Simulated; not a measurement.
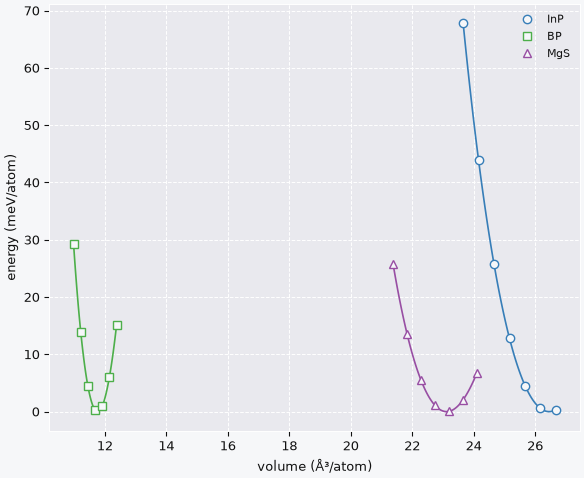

Computed with an electronic-structure code: plane-wave DFT, no spin polarisation; energies at scaled volumes of the given cell, shape and fractions fixed, counted from the fit's minimum, third-order Birch-Murnaghan fit. Level: PBE.

occupations Fermi–Dirac; smearing width 0.05 eV; potentials built-in PAW; wave cutoff 420 eV; density cutoff 1680 eV.

Caption: Energy against volume, with one curve for each compound, for BP, InP and MgS (all in space group F-43m (No. 216)).

Settings that differ: InP: k mesh 8×8×8; BP: k mesh 10×10×10; MgS: k mesh 8×8×8.

The fitted equilibrium volumes, smallest first, are BP 11.762, MgS 23.118, InP 26.452 Å³/atom. The fitted bulk moduli, smallest first, are MgS 55.2, InP 59.7, BP 161.9 GPa.

Time and hardware: 3 timed runs behind this (PBE equation of state; inputs of 2 atoms) took 6 to 11 s of wall time each, on 1 to 2 threads of Arm Neoverse V1 or Intel Xeon at 2.3 GHz. The hosts were shared, and the program was a development build.
